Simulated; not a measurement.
# Mg₈HO₈ (charge +1): geometry relaxation (part 1 of 2)

Mg₈HO₈ (defect cell, 17 atoms in the cell, total charge +1), computed with DFT PBE, scalar-relativistic, plane waves, PAW, PAW set soft_1, no spin polarisation.

The structure derives from an entry of the Crystallography Open Database. It belongs to a series of runs on one base structure; here: end point A relaxed.

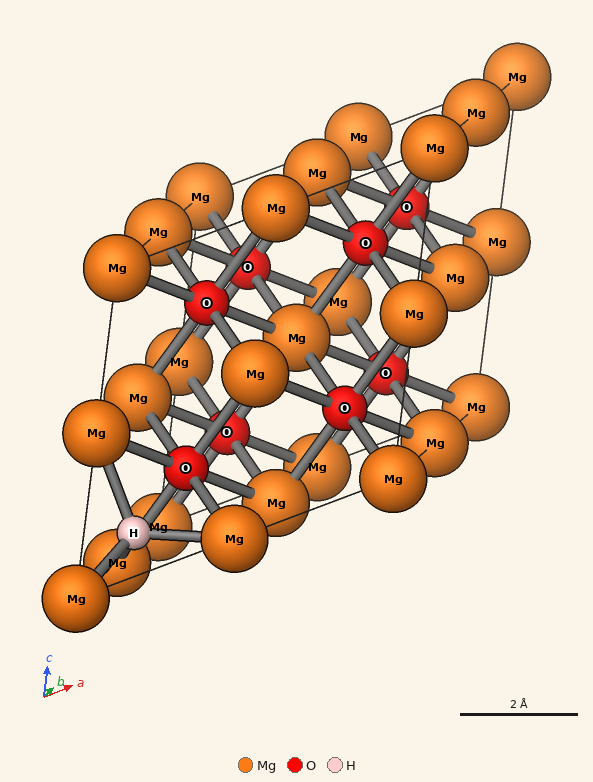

Fig. 1: The input geometry (ball-and-stick view of the cell of the calculation, seen slightly off an axis). An atom can appear more than once, as a periodic image.

### The input
```yaml
crystal:
  lattice:
    - [0.0, 4.2202, 4.2202]
    - [4.2202, 0.0, 4.2202]
    - [4.2202, 4.2202, 0.0]
  atoms:
    - { symbol: Mg, position: [0.0, 0.0, 0.0] }
    - { symbol: O, position: [0.25, 0.25, 0.25] }
    - { symbol: Mg, position: [0.0, 0.0, 0.5] }
    - { symbol: O, position: [0.25, 0.25, 0.75] }
    - { symbol: Mg, position: [0.0, 0.5, 0.0] }
    - { symbol: O, position: [0.25, 0.75, 0.25] }
    - { symbol: Mg, position: [0.0, 0.5, 0.5] }
    - { symbol: O, position: [0.25, 0.75, 0.75] }
    - { symbol: Mg, position: [0.5, 0.0, 0.0] }
    - { symbol: O, position: [0.75, 0.25, 0.25] }
    - { symbol: Mg, position: [0.5, 0.0, 0.5] }
    - { symbol: O, position: [0.75, 0.25, 0.75] }
    - { symbol: Mg, position: [0.5, 0.5, 0.0] }
    - { symbol: O, position: [0.75, 0.75, 0.25] }
    - { symbol: Mg, position: [0.5, 0.5, 0.5] }
    - { symbol: O, position: [0.75, 0.75, 0.75] }
    - { symbol: H, position: [0.1371501, 0.1150766, 0.1245903] }
total_charge: 1
basis:
  ecutwfc: 420.0
kpoints:
  mp_grid: { grid: [3, 3, 3] }
hamiltonian:
  xc: pbe
  pseudopotentials: { kind: paw, paw: { folder: soft_1 } }
scf:
  occupations: { method: gaussian, width: 0.02 }
  lower_state_search: "off"
relax:
  f_tol: 0.03
  max_steps: 60
  adjacent_minimum: "off"
output:
  write_density: true
  write_potential: true
  elf: true
  volumetric_format: npy
```

Run on 2 threads of Arm Neoverse V1, 24 GiB of memory available, shared host.

Launch command:
```bash
dft run input.yaml --threads 2 --pin off --max-ram 5120MiB --backend cpu --events-out ev --progress --plain --runs-dir out
```

### Log
```
Engine: dft, aarch64-unknown-linux-gnu
Pseudopotentials: kind: paw
Pseudopotential: Mg, paw, valence charge 10, recommended cutoff 420 eV (normal), [file]
Pseudopotential: O, paw, valence charge 6, recommended cutoff 420 eV (normal), [file]
Pseudopotential: H, paw, valence charge 1, recommended cutoff 420 eV (normal), [file]
Functional definition: PBE
  parameter kappa = 0.804
  parameter beta = 0.06672455060314922
  exchange = pbe_x(kappa = kappa, mu = beta*pi^2/3)
  correlation = pbe_c(beta = beta)
Crystal: 17 atoms, lattice volume = 150.324 Å³
Basis set: ecut = 420 eV, 2891 PW (Γ), exchange–correlation on 80×80×80 points (8 copies of the dense FFT grid, shifted against one another)
Bands: 81, of which v1, the nominal top of the filled ones, is band 64 counted from 1 (63 counted from 0)
Symmetry: 1 space group operations
Space group: P1 (ITA 1), of the structure as read, at distance tolerance 5.3e-5 Å
k-points: 14 of 27 (time reversal used)
Non-local potential: Mg, projectors of the file, l = 0: 3, l = 1: 2, l = 2: 1
Non-local potential: O, projectors of the file, l = 0: 2, l = 1: 2, l = 2: 1
Non-local potential: H, projectors of the file, l = 0: 2, l = 1: 1
PAW form: soft (Blöchl's): semilocal exchange-correlation on the pseudo side does not see the compensation charge
PAW one-centre angular grid: Mg, 110 points (default); XC on 64 Gauss nodes
PAW one-centre angular grid: O, 110 points (default); XC on 64 Gauss nodes
PAW one-centre angular grid: H, 110 points (default); XC on 64 Gauss nodes
Initial density: superposition of atomic densities (chi_scale 0.1, normalization cell, long waves kept (reshape's long-wave potential 0.00 eV rms))
Initial wavefunctions: pseudopotential atomic-orbital guess
Functional: x = pbe(κ = 0.804, μ = 0.2195149727645171), c = pbe(β = 0.06672455060314922)
SCF iter   1: F=—  HF=-19976.405304 eV  |F-HF|=—  |Δ(HF+E_count)|=         —  Δρ=9.11e-2  dr2=7.21e0  ethr=3.10e-3  ⟨swp⟩=6.0  Hψ=4799  notcnv=0  defer=7
preconditioner: auto → Resta (q_TF=auto, 2.656 Å⁻¹)  ε∞=3.4  [insulator: Δε(μ)=1.713 eV  Ē_g=15.544 eV  σ=0.020 eV  W_gap=1.00  n_scr=58 (ndim 8)  ℏωp=24.2 eV  f_vac=0.000  D(μ)=0.00/eV (n_scr^D=0)  ε∞_Penn≈3.4]
SCF iter   2: F=—  HF=-19975.309663 eV  |F-HF|=—  |Δ(HF+E_count)|=    1.10e0  Δρ=4.54e-2  dr2=2.17e0  ethr=3.10e-3  ⟨swp⟩=2.0  Hψ=2167  notcnv=0  defer=171
SCF iter   3: F=—  HF=-19975.397499 eV  |F-HF|=—  |Δ(HF+E_count)|=   8.78e-2  Δρ=8.30e-3  dr2=1.17e-1  ethr=1.70e-3  ⟨swp⟩=2.7  Hψ=1805  notcnv=0  defer=171
SCF iter   4: F=—  HF=-19975.409872 eV  |F-HF|=—  |Δ(HF+E_count)|=   1.24e-2  Δρ=1.67e-3  dr2=5.19e-3  ethr=9.15e-5  ⟨swp⟩=2.3  Hψ=2033  notcnv=0  defer=171
SCF iter   5: F=—  HF=-19975.409908 eV  |F-HF|=—  |Δ(HF+E_count)|=   3.54e-5  Δρ=3.19e-4  dr2=1.92e-4  ethr=4.05e-6  ⟨swp⟩=2.3  Hψ=1534  notcnv=0  defer=171
SCF iter   6: F=-19975.409875 eV  HF=-19975.409882 eV  |F-HF|=7.13e-6  |Δ(HF+E_count)|=   2.52e-5  Δρ=9.19e-5  dr2=1.14e-5  ethr=1.76e-8  ⟨swp⟩=8.4  Hψ=8912  notcnv=0
SCF 1 converged in 6 iterations: F = -19975.409875 eV  dr2 = 1.14e-5
  greatest PAW one-centre occupation: 1.000 electrons in one spin orbital (limit 2), on the Mg atom at site 8 (counted from 0), in its partial waves of l = 0
relax step   1: F+E_penalty+E_count = -19975.40987525 eV  Δ(F+E_penalty+E_count) = +0.000e0 eV  max|allowed force component| = 1.688e0 eV/Å  Δτ_max = 0.0000 Å  (6 SCF iters, dr2 threshold 2.25e-5 eV, accepted)
Initial density: handed on by an earlier stage of this run
Initial wavefunctions: those handed on with the density
iter 1 solved again at ethr=1.29e-4 eV; its pass at ethr=3.10e-3 eV (dr2=1.65e-1 eV) is discarded
SCF iter   1: F=—  HF=-19976.051937 eV  |F-HF|=—  |Δ(HF+E_count)|=         —  Δρ=1.36e-2  dr2=1.65e-1  ethr=1.29e-4  ⟨swp⟩=1.8  Hψ=3638  notcnv=0  defer=151
preconditioner: auto → Resta (q_TF=auto, 2.656 Å⁻¹)  ε∞=3.4  [insulator: Δε(μ)=2.295 eV  Ē_g=15.756 eV  σ=0.020 eV  W_gap=1.00  n_scr=58 (ndim 8)  ℏωp=24.2 eV  f_vac=0.000  D(μ)=0.00/eV (n_scr^D=0)  ε∞_Penn≈3.4]
SCF iter   2: F=—  HF=-19976.028978 eV  |F-HF|=—  |Δ(HF+E_count)|=   2.30e-2  Δρ=7.23e-3  dr2=4.76e-2  ethr=1.29e-4  ⟨swp⟩=2.0  Hψ=1070  notcnv=0  defer=151
SCF iter   3: F=—  HF=-19976.023301 eV  |F-HF|=—  |Δ(HF+E_count)|=   5.68e-3  Δρ=5.99e-4  dr2=3.61e-4  ethr=3.72e-5  ⟨swp⟩=2.9  Hψ=1875  notcnv=0  defer=151
SCF iter   4: F=—  HF=-19976.023366 eV  |F-HF|=—  |Δ(HF+E_count)|=   6.56e-5  Δρ=1.02e-4  dr2=2.72e-5  ethr=2.82e-7  ⟨swp⟩=2.0  Hψ=1914  notcnv=0  defer=151
iter 5 did not close the SCF: its close was put off for the readings that it lacked (scf_convergence_deferred on its scf_iter line)
SCF iter   5: F=-19976.023354 eV  HF=-19976.023356 eV  |F-HF|=2.43e-6  |Δ(HF+E_count)|=   1.00e-5  Δρ=3.19e-5  dr2=3.42e-6  ethr=2.13e-8  ⟨swp⟩=2.0  Hψ=1865  notcnv=0  defer=151
SCF iter   6: F=-19976.023355 eV  HF=-19976.023355 eV  |F-HF|=1.63e-7  |Δ(HF+E_count)|=   1.20e-6  Δρ=1.06e-5  dr2=3.06e-7  ethr=2.67e-9  ⟨swp⟩=6.0  Hψ=7535  notcnv=0
SCF 2 converged in 6 iterations: F = -19976.023355 eV  dr2 = 3.06e-7
relax step   2: F+E_penalty+E_count = -19976.02335505 eV  Δ(F+E_penalty+E_count) = -6.135e-1 eV  max|allowed force component| = 4.602e-1 eV/Å  Δτ_max = 0.0832 Å  (6 SCF iters, dr2 threshold 1.00e-4 eV, accepted)
SCF iter   1: F=—  HF=-19976.108681 eV  |F-HF|=—  |Δ(HF+E_count)|=         —  Δρ=5.89e-3  dr2=2.57e-2  ethr=3.18e-4  ⟨swp⟩=5.1  Hψ=2340  notcnv=0  defer=160
preconditioner: auto → Resta (q_TF=auto, 2.656 Å⁻¹)  ε∞=3.4  [insulator: Δε(μ)=2.664 eV  Ē_g=15.745 eV  σ=0.020 eV  W_gap=1.00  n_scr=58 (ndim 8)  ℏωp=24.2 eV  f_vac=0.000  D(μ)=0.00/eV (n_scr^D=0)  ε∞_Penn≈3.4]
SCF iter   2: F=—  HF=-19976.105744 eV  |F-HF|=—  |Δ(HF+E_count)|=   2.94e-3  Δρ=3.11e-3  dr2=7.68e-3  ethr=2.01e-5  ⟨swp⟩=2.0  Hψ=1394  notcnv=0  defer=160
SCF iter   3: F=—  HF=-19976.105080 eV  |F-HF|=—  |Δ(HF+E_count)|=   6.64e-4  Δρ=2.68e-4  dr2=1.18e-4  ethr=6.00e-6  ⟨swp⟩=2.0  Hψ=1668  notcnv=0  defer=160
iter 4 did not close the SCF: its close was put off for the readings that it lacked (scf_convergence_deferred on its scf_iter line)
SCF iter   4: F=-19976.105064 eV  HF=-19976.105070 eV  |F-HF|=6.59e-6  |Δ(HF+E_count)|=   1.02e-5  Δρ=6.48e-5  dr2=1.01e-5  ethr=9.23e-8  ⟨swp⟩=2.0  Hψ=1578  notcnv=0  defer=160
iter 5 did not close the SCF: its close was put off for the readings that it lacked (scf_convergence_deferred on its scf_iter line)
SCF iter   5: F=-19976.105067 eV  HF=-19976.105067 eV  |F-HF|=4.77e-7  |Δ(HF+E_count)|=   2.89e-6  Δρ=1.69e-5  dr2=6.84e-7  ethr=7.90e-9  ⟨swp⟩=2.0  Hψ=1814  notcnv=0  defer=160
SCF iter   6: F=-19976.105067 eV  HF=-19976.105067 eV  |F-HF|=2.78e-8  |Δ(HF+E_count)|=   1.82e-7  Δρ=5.28e-6  dr2=4.40e-8  ethr=5.34e-10  ⟨swp⟩=6.1  Hψ=7204  notcnv=0
SCF 3 converged in 6 iterations: F = -19976.105067 eV  dr2 = 4.40e-8
[...]
relax step   3: F+E_penalty+E_count = -19976.10506711 eV  Δ(F+E_penalty+E_count) = -8.171e-2 eV  max|allowed force component| = 2.214e-1 eV/Å  Δτ_max = 0.0385 Å  (6 SCF iters, dr2 threshold 1.32e-5 eV, accepted)
preconditioner: auto → Resta (q_TF=auto, 2.656 Å⁻¹)  ε∞=3.4  [insulator: Δε(μ)=2.742 eV  Ē_g=15.739 eV  σ=0.020 eV  W_gap=1.00  n_scr=58 (ndim 8)  ℏωp=24.2 eV  f_vac=0.000  D(μ)=0.00/eV (n_scr^D=0)  ε∞_Penn≈3.4]
relax step   4: F+E_penalty+E_count = -19976.13290669 eV  Δ(F+E_penalty+E_count) = -2.784e-2 eV  max|allowed force component| = 3.627e-1 eV/Å  Δτ_max = 0.0420 Å  (6 SCF iters, dr2 threshold 3.64e-6 eV, accepted)
preconditioner: auto → Resta (q_TF=auto, 2.656 Å⁻¹)  ε∞=3.4  [insulator: Δε(μ)=2.912 eV  Ē_g=15.751 eV  σ=0.020 eV  W_gap=1.00  n_scr=58 (ndim 8)  ℏωp=24.2 eV  f_vac=0.000  D(μ)=0.00/eV (n_scr^D=0)  ε∞_Penn≈3.4]
relax step   5: F+E_penalty+E_count = -19976.19923360 eV  Δ(F+E_penalty+E_count) = -6.633e-2 eV  max|allowed force component| = 5.957e-1 eV/Å  Δτ_max = 0.0627 Å  (6 SCF iters, dr2 threshold 3.04e-5 eV, accepted)
preconditioner: auto → Resta (q_TF=auto, 2.656 Å⁻¹)  ε∞=3.3  [insulator: Δε(μ)=3.562 eV  Ē_g=15.825 eV  σ=0.020 eV  W_gap=1.00  n_scr=58 (ndim 8)  ℏωp=24.2 eV  f_vac=0.000  D(μ)=0.00/eV (n_scr^D=0)  ε∞_Penn≈3.3]
relax step   6: F+E_penalty+E_count = -19976.57581756 eV  Δ(F+E_penalty+E_count) = -3.766e-1 eV  max|allowed force component| = 1.505e0 eV/Å  Δτ_max = 0.1516 Å  (6 SCF iters, dr2 threshold 1.00e-4 eV, accepted)
preconditioner: auto → Resta (q_TF=auto, 2.656 Å⁻¹)  ε∞=3.3  [insulator: Δε(μ)=3.999 eV  Ē_g=15.945 eV  σ=0.020 eV  W_gap=1.00  n_scr=58 (ndim 8)  ℏωp=24.2 eV  f_vac=0.000  D(μ)=0.00/eV (n_scr^D=0)  ε∞_Penn≈3.3]
relax step   7: F+E_penalty+E_count = -19977.11713299 eV  Δ(F+E_penalty+E_count) = -5.413e-1 eV  max|allowed force component| = 1.647e0 eV/Å  Δτ_max = 0.2000 Å  (6 SCF iters, dr2 threshold 1.00e-4 eV, accepted)
preconditioner: auto → Resta (q_TF=auto, 2.656 Å⁻¹)  ε∞=3.2  [insulator: Δε(μ)=4.427 eV  Ē_g=16.181 eV  σ=0.020 eV  W_gap=1.00  n_scr=58 (ndim 8)  ℏωp=24.2 eV  f_vac=0.000  D(μ)=0.00/eV (n_scr^D=0)  ε∞_Penn≈3.2]
relax step   8: F+E_penalty+E_count = -19976.92481401 eV  Δ(F+E_penalty+E_count) = +1.923e-1 eV  max|allowed force component| = 5.180e0 eV/Å  Δτ_max = 0.1938 Å  (6 SCF iters, dr2 threshold 1.00e-4 eV, rejected (line search))
preconditioner: auto → Resta (q_TF=auto, 2.656 Å⁻¹)  ε∞=3.3  [insulator: Δε(μ)=4.183 eV  Ē_g=15.962 eV  σ=0.020 eV  W_gap=1.00  n_scr=58 (ndim 8)  ℏωp=24.2 eV  f_vac=0.000  D(μ)=0.00/eV (n_scr^D=0)  ε∞_Penn≈3.3]
relax step   9: F+E_penalty+E_count = -19977.31135534 eV  Δ(F+E_penalty+E_count) = -1.942e-1 eV  max|allowed force component| = 1.053e0 eV/Å  Δτ_max = 0.0943 Å  (7 SCF iters, accepted)
preconditioner: auto → Resta (q_TF=auto, 2.656 Å⁻¹)  ε∞=3.3  [insulator: Δε(μ)=4.205 eV  Ē_g=16.030 eV  σ=0.020 eV  W_gap=1.00  n_scr=58 (ndim 8)  ℏωp=24.2 eV  f_vac=0.000  D(μ)=0.00/eV (n_scr^D=0)  ε∞_Penn≈3.3]
relax step  10: F+E_penalty+E_count = -19977.39809194 eV  Δ(F+E_penalty+E_count) = -8.674e-2 eV  max|allowed force component| = 5.428e-1 eV/Å  Δτ_max = 0.1000 Å  (6 SCF iters, dr2 threshold 1.00e-4 eV, accepted)
preconditioner: auto → Resta (q_TF=auto, 2.656 Å⁻¹)  ε∞=3.3  [insulator: Δε(μ)=4.239 eV  Ē_g=16.054 eV  σ=0.020 eV  W_gap=1.00  n_scr=58 (ndim 8)  ℏωp=24.2 eV  f_vac=0.000  D(μ)=0.00/eV (n_scr^D=0)  ε∞_Penn≈3.3]
relax step  11: F+E_penalty+E_count = -19977.43056169 eV  Δ(F+E_penalty+E_count) = -3.247e-2 eV  max|allowed force component| = 3.775e-2 eV/Å  Δτ_max = 0.1129 Å  (6 SCF iters, dr2 threshold 7.84e-5 eV, accepted)
preconditioner: auto → Resta (q_TF=auto, 2.656 Å⁻¹)  ε∞=3.3  [insulator: Δε(μ)=4.219 eV  Ē_g=16.044 eV  σ=0.020 eV  W_gap=1.00  n_scr=58 (ndim 8)  ℏωp=24.2 eV  f_vac=0.000  D(μ)=0.00/eV (n_scr^D=0)  ε∞_Penn≈3.3]
relax step  12: F+E_penalty+E_count = -19977.43056173 eV  Δ(F+E_penalty+E_count) = -3.430e-8 eV  max|allowed force component| = 3.775e-2 eV/Å  Δτ_max = 0.0000 Å  (6 SCF iters, accepted)
preconditioner: auto → Resta (q_TF=auto, 2.656 Å⁻¹)  ε∞=3.3  [insulator: Δε(μ)=4.212 eV  Ē_g=16.043 eV  σ=0.020 eV  W_gap=1.00  n_scr=58 (ndim 8)  ℏωp=24.2 eV  f_vac=0.000  D(μ)=0.00/eV (n_scr^D=0)  ε∞_Penn≈3.3]
relax step  13: F+E_penalty+E_count = -19977.43071971 eV  Δ(F+E_penalty+E_count) = -1.580e-4 eV  max|allowed force component| = 1.518e-3 eV/Å  Δτ_max = 0.0049 Å  (6 SCF iters, accepted)
```

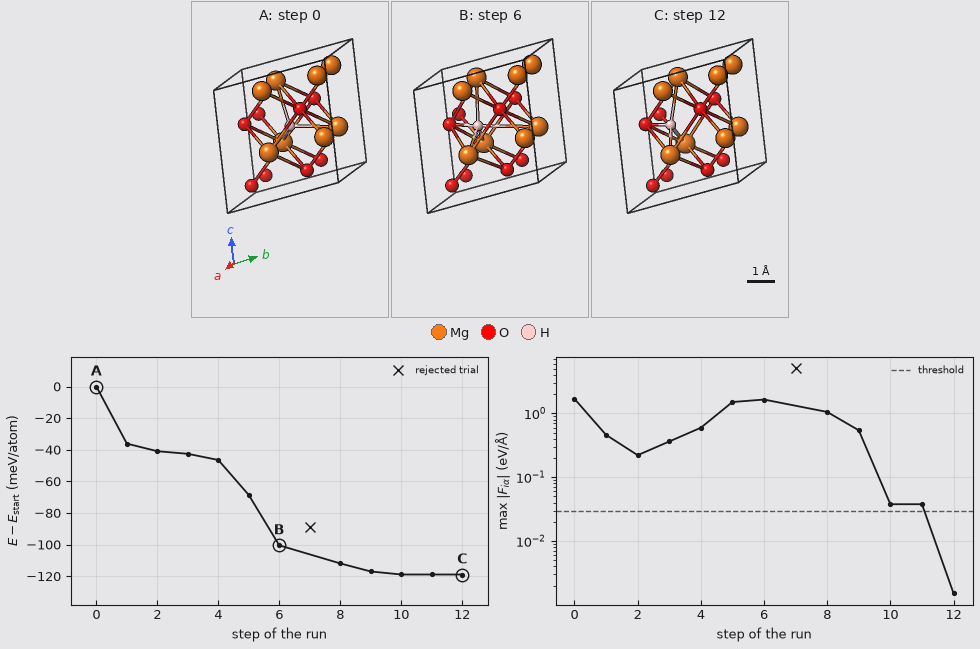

Fig. 2: Frames of the relaxation (ball-and-stick view of the cell of the calculation (origin shifted), seen slightly off an axis) above the curves, on which the letters mark them (the first geometry is step 0 here and step 1 in the log).

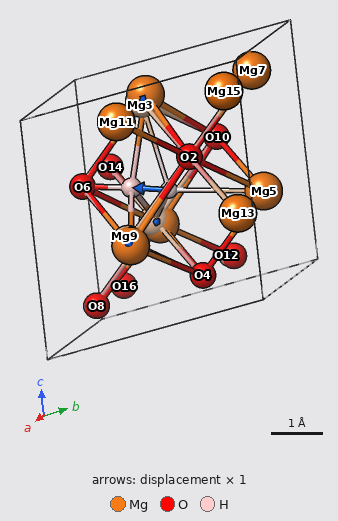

Fig. 3: Start (faint) and end (solid) with the displacements as blue arrows, at true length (ball-and-stick view of the cell of the calculation (origin shifted), seen slightly off an axis). Over 12 geometry steps the energy falls by 119 meV per atom. The largest force component goes from 1.7 to 0.0015 eV/Å. The line search rejected the trial step at point 7 (counted from 0) and went back. The atom that moves furthest is H17 (0.76 Å). Largest moves by element: H 0.76 Å, Mg 0.17 Å, O 0.09 Å. The lattice vectors keep their values. Distances before and after: O6–H17 1.780 → 0.983 Å, Mg5–H17 1.876 → 2.649 Å, Mg1–O6 2.110 → 2.252 Å, Mg9–H17 1.768 → 1.887 Å. New near contacts form: O6–H17 (1.78 → 0.98 Å). Near contacts open: Mg5–H17 (1.88 → 2.65 Å). Among the angles that change: Mg1–H17–Mg3 108.9° → 117.8°, Mg1–O4–Mg9 90.0° → 98.6°, Mg1–O14–Mg9 90.0° → 82.7°. (Atoms are counted from 1 in the order of the input.)

```
NSCF: frozen V_eff on 14 k-points
the band table was solved once a step of the walk had ended and its energy, with any forces and stress, was formed, with the checks that follow a solve (5392 applications of the Hamiltonian). They found nothing against the state; the energy, forces and stress were not computed again (output.eigenvalues in the input reference)
Free energy (F): -19977.430720 eV
Harris-Foulkes:  -19977.430720 eV  (|F-HF|=1.64e-10)
Internal energy: -19977.430720 eV  (E = F + TS)
E sigma→0 (E₀):  -19977.430720 eV
Fermi energy:    10.229367 eV
--- Per-component energies (eV) ---
[...]
  E_band       = -2353.566489
  E_kinetic    = 1952.657179
  E_local      = -13601.073123  (includes V_loc(G=0)·N_el)
  E_nonlocal   = 1974.368883
  E_hartree    = 4520.778647
  E_xc         = -806.012355
  E_vxc        = -1032.572770  (∫ρ·V_xc dr)
  E_paw        = -3707.598076  (= ΣΔE_a)
  E_vpaw       = -688.508312  (= ΣTr[D̂ρ^β])
  E_aug_tail   = 0.004422  (compensation charges beyond the density's cutoff)
  E_ewald      = -10310.556298
  E_smearing   = -0.000000  (= −TS)
  E_closure    = 0.000000  (closes the sum)
  E_deformation_potential = 18.378844  (in the stress; not in F)
  Σ components = -19977.430720   (vs F -19977.430720, Δ=0.00e0)
--- Forces (eV/Å), atoms counted from 1 ---
  atom   1  Mg    -0.00054310    -0.00146684    -0.00031964
  atom   2  O     -0.00072315     0.00007204    -0.00020781
  atom   3  Mg     0.00151855     0.00069434    -0.00054215
  atom   4  O      0.00016246     0.00086429    -0.00012609
  atom   5  Mg     0.00038810    -0.00032042     0.00066557
  atom   6  O     -0.00058562     0.00053454    -0.00094035
  atom   7  Mg     0.00092816    -0.00099213    -0.00016988
  atom   8  O     -0.00018812     0.00040911    -0.00055919
  atom   9  Mg    -0.00082069     0.00075197     0.00110020
  atom  10  O     -0.00037902     0.00060864     0.00071980
  atom  11  Mg    -0.00067054     0.00051028    -0.00128202
  atom  12  O     -0.00006558    -0.00019275    -0.00050908
  atom  13  Mg    -0.00031677    -0.00119093     0.00086674
  atom  14  O     -0.00054076     0.00023100     0.00006530
  atom  15  Mg     0.00111087     0.00021510     0.00085123
  atom  16  O     -0.00004255     0.00054731     0.00004352
  atom  17  H      0.00077079    -0.00127515     0.00035219
  max |Σ_I F_I| component: 8.36e-6 eV/Å
--- Band table (eV; the first three rows and the last of 14) ---
```
